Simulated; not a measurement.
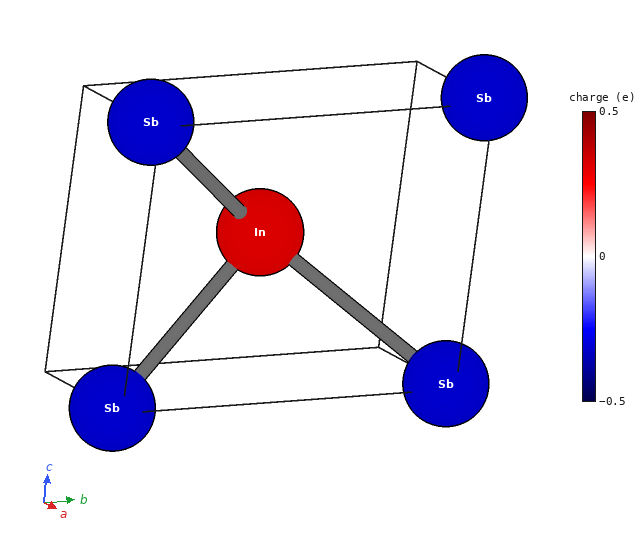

View slightly off an axis, drawn as a ball-and-stick model. One cell (the run's own, in a reduced setting) is framed, with atoms on its boundary repeated. The atoms of this InSb cell are coloured by their Bader charge.

Results below were computed with DFT PBE, scalar-relativistic, plane waves, PAW; the settings were a cutoff energy of 420 eV, k-points about 0.14 Å⁻¹ apart, Gaussian smearing of 0.1 eV, no spin polarisation.

> Give the charges by element.

Most positive: In; most negative: Sb. Charges: about In +0.3 e; Sb -0.3 e.

The structure was taken from a structure listed in the Materials Project. Earlier steps of the study may have refined or changed the cell and positions. An electronic-structure calculation with the program was run on it.

Time and hardware: the PBE single point behind this (2 atoms in its input) took 4.6 min (wall time) on one thread of Intel Xeon Platinum 8488C (Sapphire Rapids). The host was shared, so the time is rough. The program was a development build.
